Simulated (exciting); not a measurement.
# Fe: 7 runs along one coordinate

System: Fe (1 atom in the cell).
Method: Kohn-Sham DFT of a periodic cell, PBE, all-electron LAPW+lo, shipped species files, spin-polarised (exciting sodium).

The 7 runs differ only in the geometry, by an even scaling of the cell at fixed fractional positions. The structure derives from an entry of the Crystallography Open Database.

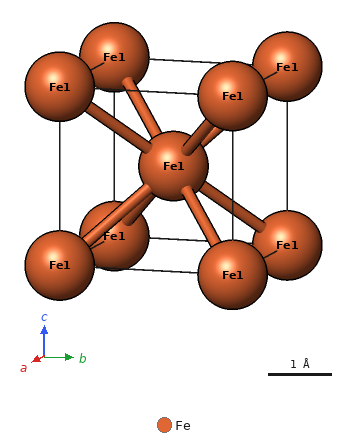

Figure 1. The structure of run 4 (ball-and-stick view of the cell 2 times as large as that of the calculation, set on its symmetry axes, seen slightly off an axis; atoms are numbered from 1 in the order of the input).

## Input of run 4
```
<input>
  <title>Fe</title>
  <structure speciespath="./" tshift="false">
    <crystal scale="1">
      <basevect>-2.726874797835 2.726874797835 2.726874797835</basevect>
      <basevect>2.726874797835 -2.726874797835 2.726874797835</basevect>
      <basevect>2.726874797835 2.726874797835 -2.726874797835</basevect>
    </crystal>
    <species speciesfile="Fe.xml" rmt="2">
      <atom coord="0.000000000000 0.000000000000 0.000000000000" bfcmt="0 0 -8"/>
    </species>
  </structure>
  <groundstate do="fromscratch" ngridk="13 13 13" rgkmax="8" gmaxvr="14" lmaxapw="10" lmaxmat="10" lmaxvr="8" xctype="GGA_PBE" stype="Fermi Dirac" swidth="0.00183747" nempty="20" ValenceRelativity="iora*" epsengy="1e-06" epspot="1e-06" maxscl="120" tforce="true" outputlevel="normal">
    <spin reducebf="0.5"/>
  </groundstate>
</input>
```

Command:
```bash
OMP_NUM_THREADS=1 exciting_smp
```

Lattice vectors (Å) and fractional positions of run 4:
```
  -1.443000    1.443000    1.443000
   1.443000   -1.443000    1.443000
   1.443000    1.443000   -1.443000
Fe  0.000000  0.000000  0.000000
```

Run 3 has the same physical settings and fractional positions; its lattice vectors (Å) are:
```
  -1.433315    1.433315    1.433315
   1.433315   -1.433315    1.433315
   1.433315    1.433315   -1.433315
```

## Results, with one run withheld

| run | volume per atom (Å³) | free energy per atom, from the lowest run given (meV) |
| --- | --- | --- |
| 1 | 11.298 | 0.00 |
| 2 | 11.538 | 3.34 |
| 3 | 11.778 | ? |
| 4 | 12.019 | 25.62 |
| 5 | 12.259 | 41.77 |
| 6 | 12.499 | 60.67 |
| 7 | 12.740 | 82.18 |

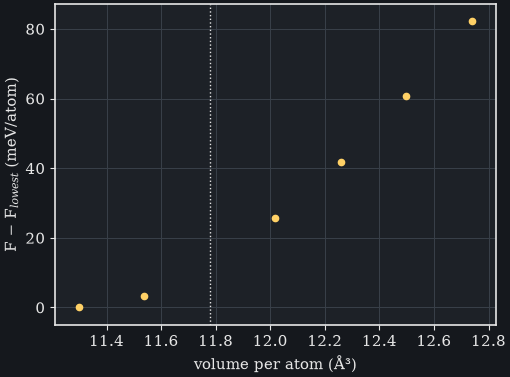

Figure 2. Free energy per atom of the runs given; the dotted line marks run 3.

Fit the runs given and predict run 3.

A cubic polynomial in V^(−2/3) (the Birch–Murnaghan form), fitted to the 6 runs given, misses them by at most 0.23 meV per atom. With x = V^(−2/3) − 0.19035 Å⁻², it reads F = 26.777 − 5992 x + 2.9715e+05 x² + 4.2008e+06 x³ (meV per atom). At run 3 it gives 12.31 meV per atom, and the run itself gives 12.04. The fit has no minimum inside this range.

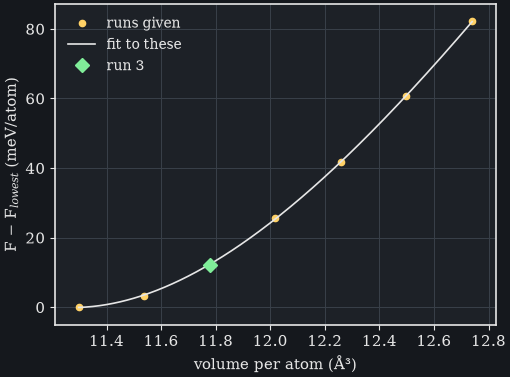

Figure 3. The fit and the withheld run.

## Some lines of the output (run 3)
```
[...]
 DOS at Fermi energy (states/Ha/cell)       :        31.66864238
 Absolute change in total energy   (target) :  0.440991E-05  ( 0.100000E-05)
 Total energy                               :     -1272.80216234
 DOS at Fermi energy (states/Ha/cell)       :        31.66848983
 Absolute change in total energy   (target) :  0.503909E-05  ( 0.100000E-05)
 Total energy                               :     -1272.80216206
 Fermi energy                               :         0.35088115
 DOS at Fermi energy (states/Ha/cell)       :        31.66845724
 Absolute change in total energy   (target) :  0.279992E-06  ( 0.100000E-05)
 Total energy                               :     -1272.80216144
 DOS at Fermi energy (states/Ha/cell)       :        31.66849015
 Absolute change in total energy   (target) :  0.614312E-06  ( 0.100000E-05)
 Total energy                               :     -1272.80216058
 DOS at Fermi energy (states/Ha/cell)       :        31.66848838
```

Notes: Points of doubt noted for this run: forces with spin.

Wall-clock times: PBE equation of state (6 runs), 85 to 99 s each; PBE single point, 91 s. They ran on one thread of Intel Xeon Platinum 8488C (Sapphire Rapids). Each time covers all that its run computed. The hosts were shared with other jobs.
